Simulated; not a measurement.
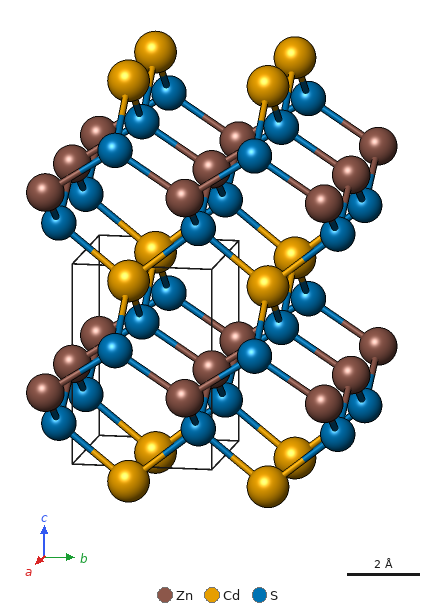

Reference structure: crystalline ZnCdS₂ (built on the database structure type) at its r2SCAN-relaxed geometry. The picture is a ball-and-stick view of the cell of the calculation, repeated 2 × 2 × 2 with one cell outlined, seen slightly off an axis.

Computed with an electronic-structure code, DFT, PBE, plane waves, PAW. Settings: plane-wave cutoff 420 eV; k-point mesh 6 × 6 × 4; occupations fermi dirac; smearing width 0.02 eV; no spin polarisation.

Change: The cell is strained by +4.1 % along b and none across it (volume +4.1 %). The atoms were relaxed with r2SCAN under that strain, and this is a single point on that geometry.

Input file:
```yaml
crystal:
  lattice:
    - [3.9570878726, 0.0, 0.0]
    - [0.0, 4.1197241842, 0.0]
    - [0.0, 0.0, 5.7008858473]
  atoms:
    - { symbol: Zn, position: [0.0, 0.0, 0.5025675981] }
    - { symbol: Cd, position: [0.5, 0.5, 0.0041813039] }
    - { symbol: S, position: [0.5, 0.0, 0.2722395034] }
    - { symbol: S, position: [0.0, 0.5, 0.7210115946] }
kpoints:
  mp_grid: { grid: [6, 6, 4] }
  band_path:
    path:
      - [0.0, 0.0, 0.0]
      - [0.0, 0.5, 0.0]
      - [0.5, 0.5, 0.0]
      - [0.0, 0.0, 0.5]
      - [0.0, 0.5, 0.5]
      - [0.5, 0.5, 0.5]
    npoints: 1
hamiltonian:
  xc: pbe
scf:
  occupations: { method: fermi_dirac, width: 0.02 }
  n_extra_bands: 5
output:
  forces: true
  stress: true
  eigenvalues: true
```

Launched with:
```bash
dft run input.yaml --threads 4 --pin off --max-ram 4608MiB --backend cpu --events-out ev --progress --plain --runs-dir out
```

> Predict the response.

Near-neighbour distances before and after: S–Zn 2.355 → 2.375 to 2.407 Å, Cd–S 2.528 → 2.554 to 2.565 Å. The space group (tolerance 0.01 Å) goes from P-4m2 (No. 115) to Pmm2 (No. 25). It costs 1.7 meV per atom. The pressure goes from 1.8 to −0.8 GPa. The principal stresses (compression positive) are 0.5 GPa along a, −0.5 GPa along c, −2.3 GPa along b. The largest force is 0.029 eV/Å, on S3. The band gap: 1.44 eV before, 1.25 eV after.

Drawn alike, the variant:

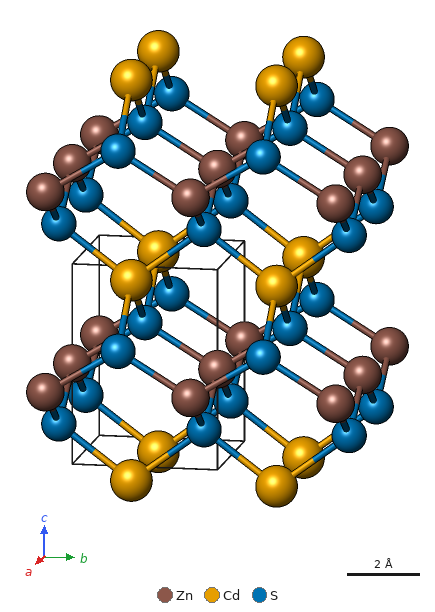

Of two timed runs behind this (PBE single point; inputs of 4 atoms), the shorter took 4.4 s of wall time and the longer 6.1 s, on 4 threads of Arm Neoverse N1. The hosts were shared, and the program was a development build.
